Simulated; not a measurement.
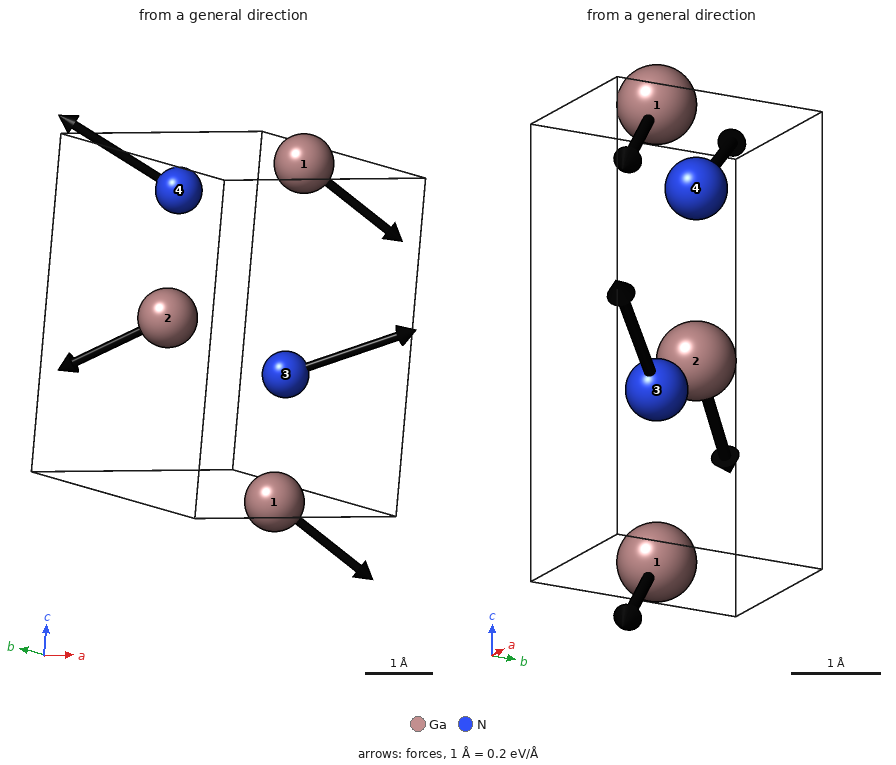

View from two general directions, drawn as a spheres-only model. The lines enclose the cell (the run's own, in a reduced setting); boundary atoms appear with their images. The arrows are the computed forces on the atoms.

System: GaN. Electronic-structure method: DFT PBE, scalar-relativistic, plane waves, PAW. Parameters: plane waves up to 420 eV, k-points about 0.20 Å⁻¹ apart, Gaussian smearing of 0.05 eV, no spin polarisation.

**Is the structure at a minimum of the energy?**

No. The atoms still feel forces of up to about 0.36 eV/Å, far above a usual threshold of 0.01 to 0.03 eV/Å.

**Identify the atom with the maximum force.**

N3 and N4, about 0.36 eV/Å.

**What is the mean force per element?**

Mean magnitudes: about Ga 0.29 eV/Å, N 0.36 eV/Å.

The structure was taken from a structure as deposited in the Crystallography Open Database. The cell was then strained or its atoms displaced on purpose. The program was used for an electronic-structure calculation on it.

Run time: the PBE single point behind this (4 atoms in its input) took 7.8 s (wall time) on one thread of Intel Xeon 6975P-C (Granite Rapids), with a peak memory of 0.48 GiB. The host was shared, so the time is rough. The program was a development build.
